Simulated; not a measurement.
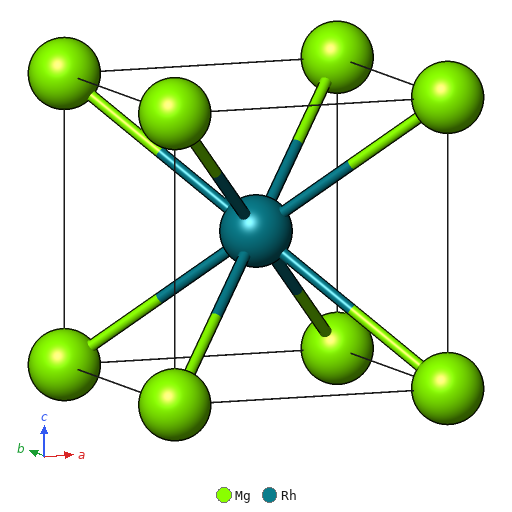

System: MgRh, space group Pm-3m (No. 221). The picture shows the conventional cell.

Starting cell:
```
Mg Rh
1.0
     3.09040    0.00000    0.00000
     0.00000    3.09040    0.00000
     0.00000    0.00000    3.09040
Mg Rh
1 1
Direct
  0.00000 0.00000 0.00000
  0.50000 0.50000 0.50000
```

One of the inputs:
```
crystal:
  lattice:
    - [3.0320685954, 0.0, 0.0]
    - [0.0, 3.0320685954, 0.0]
    - [0.0, 0.0, 3.0320685954]
  atoms:
    - { symbol: Mg, position: [0.0, 0.0, 0.0] }
    - { symbol: Rh, position: [0.5, 0.5, 0.5] }
basis:
  ecutwfc: 500
kpoints:
  mp_grid: { grid: [14, 14, 14] }
hamiltonian:
  xc: r2scan
scf:
  occupations: { method: gaussian, width: 0.1 }
output:
  forces: true
  stress: true
  eigenvalues: true
relax:
  adjacent_minimum: "off"
  f_tol: 0.008
  max_steps: 50
  cell: { stress_tol: 0.08, p_target: 8.0 }
```

Launched with:
```bash
dft run input.yaml --threads 1 --pin off --max-ram 2560MiB --backend cpu --events-out ev --progress --plain --runs-dir out
```

Computed with an electronic-structure code: volume, enthalpy and cell of a crystal along a series of hydrostatic pressures at zero temperature, keeping its symmetry; changes are against the given cell; the k mesh follows the cell and the gap; plane waves with PAW datasets, Γ-centred k mesh; energies extrapolated to zero smearing. Level: r2SCAN, no spin polarisation.

```tsv
setting	value
wave cutoff	500 eV
occupations	Gaussian
k mesh at zero pressure	14×14×14
smearing width at zero pressure	0.1 eV
```

The change of b equals the change of a; the change of c equals the change of a.

What does the calculation give for the volume change, change of a and enthalpy change against applied pressure? The applied pressure takes the values −3, 0, 3, 8, 15, 30, 60 GPa.

The volume change falls from 2.46 % at applied pressure −3 GPa to −23.04 % at 60 GPa. The change of a falls from 0.81 % at applied pressure −3 GPa to −8.36 % at 60 GPa. The enthalpy change rises from −0.28 eV/atom at applied pressure −3 GPa to 4.75 eV/atom at 60 GPa. The solid is metallic at every point.

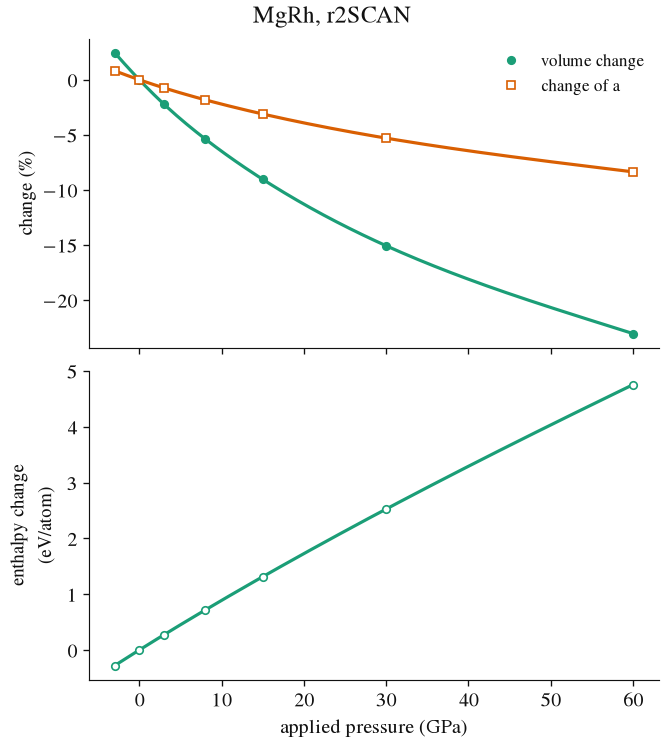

Run times: 7 timed runs behind this (inputs of 2 atoms) took 22 to 33 s of wall time each (median 28 s), on one thread of Arm Neoverse V1. Of these: r2SCAN cell relaxation, 33 s. The hosts were shared, so the times are rough. The program was a development build.
